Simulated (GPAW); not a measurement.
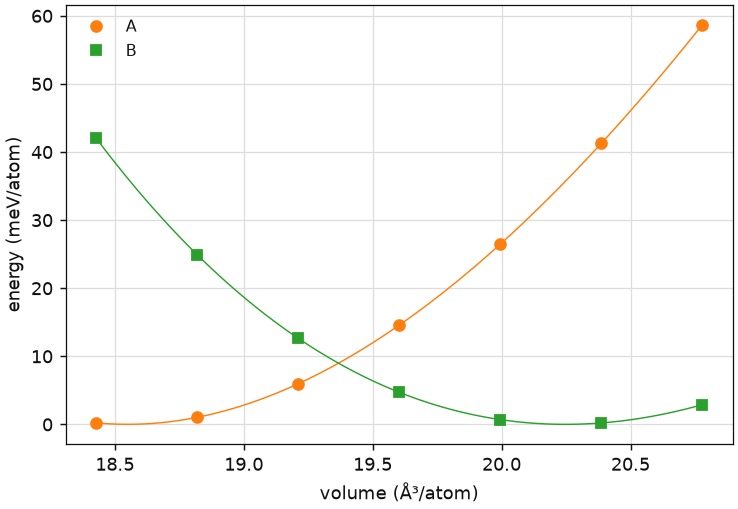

The figure compares two calculations of the energy against volume, each curve from its own zero. The first is for ZnS, space group P6_3mc (No. 186).

The cell holds 4 atoms.

Calculation (GPAW 26.7.0): PAW DFT in plane waves, on a grid or in atomic orbitals, no spin polarisation; energies at scaled volumes of the given cell, shape and fractions fixed, counted from the fit's minimum, third-order Birch-Murnaghan fit. Level: PBE.

k mesh 6×6×3; occupations Fermi–Dirac; smearing width 0.05 eV; potentials GPAW PAW data sets (gpaw data 1.2.1), newer versions; wave cutoff 600 eV; program settings basis pw.

In the second, the level changes from PBE to LDA.

Which of A and B is the second calculation, and what did the change do?

Answer. A. The equilibrium volume falls from 20.25 to 18.55 Å³/atom (−8.4 %) and the bulk modulus rises from 69.5 to 86.4 GPa (+24 %). As usual, the local density approximation binds more tightly than this gradient-corrected functional.

For both, limits of the calculation: the atomic fractions, and in a volume scan the shape, are frozen while scaling, which makes layered, chain and framework solids too stiff.

V0 and the bulk modulus come from third-order Birch–Murnaghan fits.

Wall time of the runs with 4 atoms in the input: PBE equation of state, 2.5 min on one thread of Intel Xeon Platinum 8488C (Sapphire Rapids); LDA equation of state, 2.9 min on one thread of Arm Neoverse V2. The times give a sense of scale, and aren't a controlled comparison. The hosts were shared, so the times are rough.
